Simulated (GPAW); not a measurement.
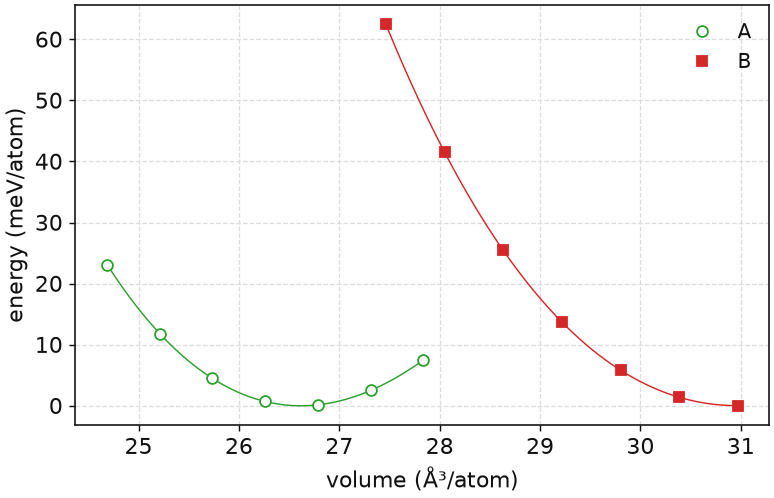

The figure compares two calculations of the energy against volume, each curve from its own zero. The first is for MgTe, space group Fm-3m (No. 225).

The cell holds 2 atoms.

Method: PAW DFT in plane waves, on a grid or in atomic orbitals, no spin polarisation; energies at scaled volumes of the given cell, shape and fractions fixed, counted from the fit's minimum, third-order Birch-Murnaghan fit (GPAW 26.7.0). Level: PBE.

- k mesh: 8×8×8
- occupations: Fermi–Dirac
- smearing width: 0.05 eV
- potentials: GPAW PAW data sets (gpaw data 1.2.1)
- wave cutoff: 800 eV
- program settings: basis pw

In the second, Mg is replaced by In on all its sites, which gives InTe in the same structure. The second calculation uses wave cutoff 600 eV.

Which of A and B is the second calculation, and what did the change do?

B. The equilibrium volume rises from 26.62 to 30.96 Å³/atom (+16 %) and the bulk modulus falls from 46.4 to 39.9 GPa (−14 %).

For InTe, limits of the calculation: the fit and the printed pressures may not fully agree, or the minimum may lie near the end of the range.

V0 and the bulk modulus come from third-order Birch–Murnaghan fits.

Run times: of two timed runs behind this (PBE equation of state; inputs of 2 atoms), the shorter took 85 s of wall time and the longer 2.1 min, on one thread of Arm Neoverse V2 or Intel Xeon Platinum 8488C (Sapphire Rapids). The hosts were shared with other jobs, which can slow a run.
